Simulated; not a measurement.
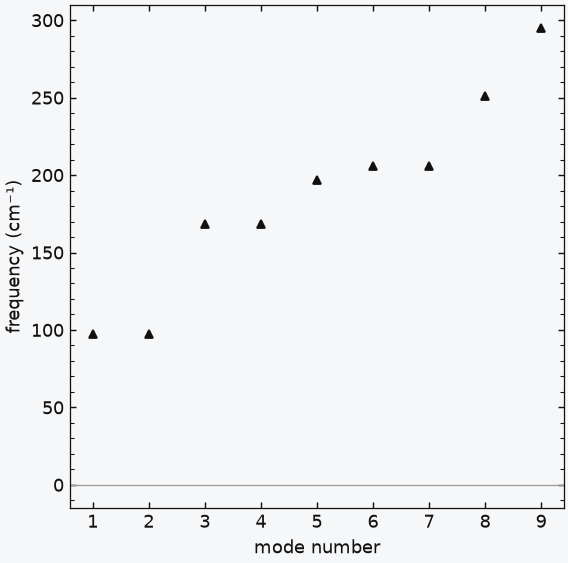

Computed with an electronic-structure code: harmonic phonon frequencies at the zone centre with atoms at rest in the given cell, without the long-range term of polar modes, the three translations left out, imaginary frequencies are negative; plane waves with PAW datasets, Γ-centred k mesh. Level: PBEsol, no spin polarisation.

wave cutoff 420 eV; k mesh 16×16×6; occupations Fermi–Dirac; smearing width 0.15 eV; pressure 0 GPa; phonon method linear response.

The given structure:
```
CELL_PARAMETERS angstrom
2.78604 0.00000 0.00000
0.00000 2.78604 0.00000
0.00000 0.00000 7.56948
ATOMIC_POSITIONS crystal
Al 0.00000 0.00000 0.50000
Al 0.50000 0.50000 0.22139
Al 0.50000 0.50000 0.77861
Cu 0.00000 0.00000 0.00000
```

**Figure.** Zone-centre optical phonon frequencies (the three acoustic modes are left out) for Al₃Cu, space group P4/mmm (No. 123).

No frequency is imaginary, so the structure is stable to these displacements (zone-boundary modes weren't tested here). The highest mode lies at 294.8 cm⁻¹. The optical modes lie at 97.1 (×2), 168.4 (×2), 196.7, 206.1 (×2), 251.1, 294.8 cm⁻¹.

Limits of the calculation: metal sensitive to the k mesh.

Input of the run:
```
crystal:
  lattice:
    - [2.7860388855, 0.0, 0.0]
    - [0.0, 2.7860388855, 0.0]
    - [0.0, 0.0, 7.5694822546]
  atoms:
    - { symbol: Al, position: [0.0, 0.0, 0.5] }
    - { symbol: Al, position: [0.5, 0.5, 0.2213943903] }
    - { symbol: Al, position: [0.5, 0.5, 0.7786056097] }
    - { symbol: Cu, position: [0.0, 0.0, 0.0] }
basis:
  ecutwfc: 420
kpoints:
  mp_grid: { grid: [16, 16, 6] }
hamiltonian:
  xc: pbesol
scf:
  occupations: { method: fermi_dirac, width: 0.15 }
output:
  eigenvalues: true
phonons:
  method: dfpt
  eigenvectors: true
```

Launched with:
```bash
dft run input.yaml --threads 1 --pin off --max-ram 3072MiB --backend cpu --events-out ev --progress --plain --runs-dir out
```

A run of the PBEsol phonon calculation behind this took 2.4 min of wall time on one thread of Intel Xeon Platinum 8488C (Sapphire Rapids), with a peak memory of 1.4 GiB. The host was shared, so the time is rough. The program was a development build.
